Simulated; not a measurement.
Start from this file.

```
CELL_PARAMETERS angstrom
3.95141 0.00000 0.00000
0.00000 3.95141 0.00000
0.00000 0.00000 5.58384
ATOMIC_POSITIONS crystal
Zn 0.00000 0.50000 0.76307
Zn 0.50000 0.00000 0.23693
Se 0.50000 0.50000 0.50000
S 0.00000 0.00000 0.00000
```

Question: Say what kind of structure these coordinates give.

Answer: The solid is Zn₂SeS. It belongs to space group P-4m2 (No. 115) and has a primitive tetragonal lattice. It has 4 atoms to the cell (2 Zn, 1 Se, 1 S). Around each Zn lie two Se and two S in a tetrahedral arrangement (2.46 Å to Se, 2.38 Å to S). About every Se there are four Zn in a tetrahedral arrangement at 2.46 Å. Each S has four Zn in a tetrahedral arrangement at 2.38 Å. The bonds build a three-dimensional framework.

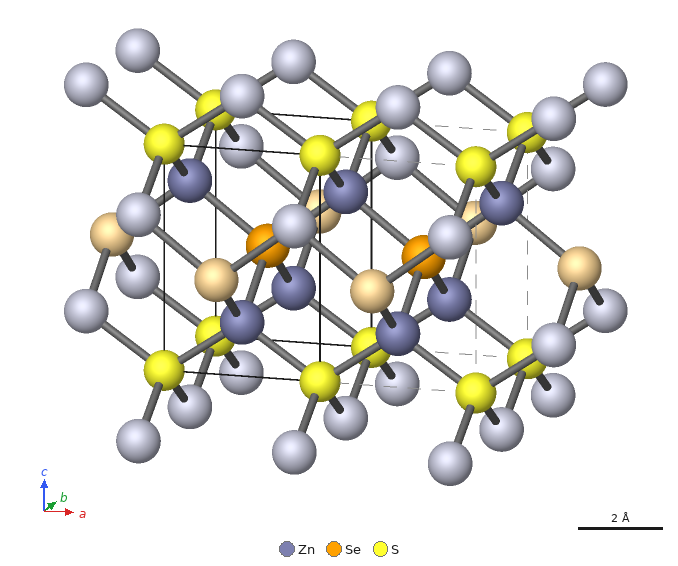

An orthographic ball-and-stick view of the structure, slightly off an axis. The picture spans 2×1×1 cells, one conventional unit cell being drawn with solid lines. The bonded neighbours beyond the faces are included, in fainter colours. Colours: zinc blue, selenium orange, sulfur yellow.

The initial geometry was a structure listed in the Materials Project. It is drawn as it came out of a relaxation with DFT, PBE, plane waves, PAW.

A run of the PBE relaxation behind this (4 atoms in its input) took 8.9 s (wall time) on 2 threads of Intel Xeon Platinum 8488C (Sapphire Rapids), with a peak memory of 0.41 GiB. Launch command: `dft run input.yaml --threads 2 --pin off --max-ram 2211MiB --backend cpu --events-out ev --progress --plain --runs-dir out`. The host was shared, so the time is rough. The program was a development build.
